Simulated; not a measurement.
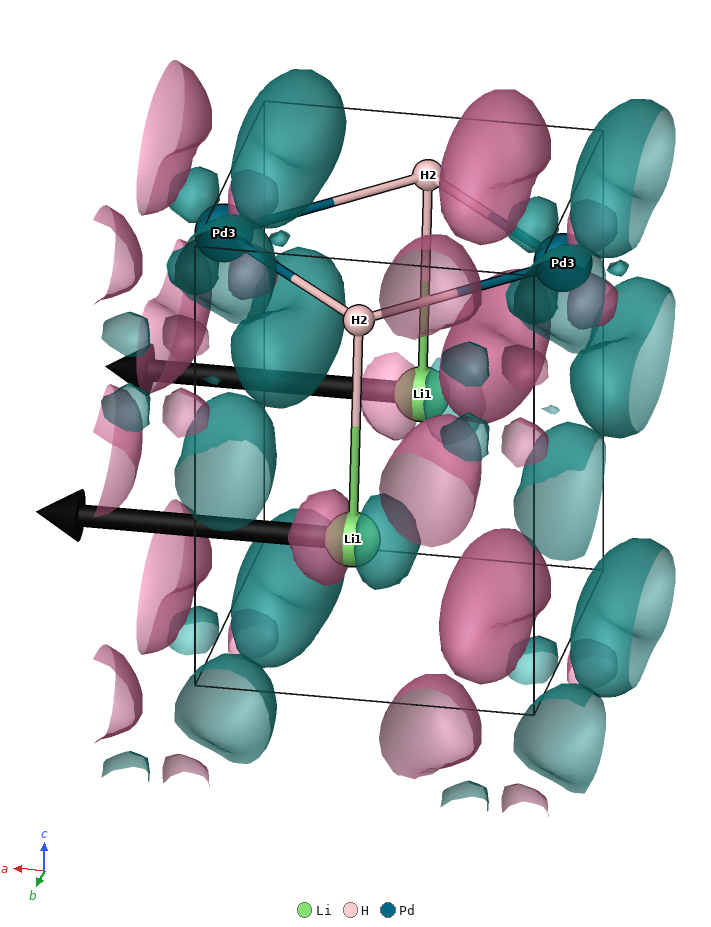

Figure 1: LiHPd. Li1 was moved by 0.05 Å along [1 0 0] in the axes of the cell drawn (arrow, not to scale). Change of the density less the rigid motion of the neutral atom's own density: teal surfaces at +0.001 and pink ones at −0.001 e/Å³, in the cell of the calculation (origin moved) seen at an oblique angle.

Space group P4/mmm; the calculation finds a residual pressure of about 2 GPa at this fixed cell. The cell comes from a database of computed structures, not from a measurement.

Method: DFT PBE, scalar-relativistic, plane waves, PAW.

Core electrons are frozen (PAW), so the fields are smoothed inside the atomic spheres.

Q: How do the electrons respond beyond following the atom?

A: About 0.01 e is rearranged in the cell. Outside the cores the largest gain, 0.002 e/Å³, lies 1.0 Å from a palladium nucleus, and the largest loss lies there too, on other sides.

Q: How much does the computed force on the atom change?

A: The force on it changes by 0.06 eV/Å along the move, against it: a stiffness of about 1.2 eV/Å² for this sublattice shift.

Timing: of two timed runs behind this (inputs of 3 atoms), the shorter took 35 s of wall time and the longer 42 s, on one thread of Arm Neoverse N1. Launch command: `dft run input.yaml --threads 1 --pin off --max-ram 2560MiB --backend cpu --events-out ev --progress --plain --runs-dir out`. The hosts were shared, and the program was a development build.
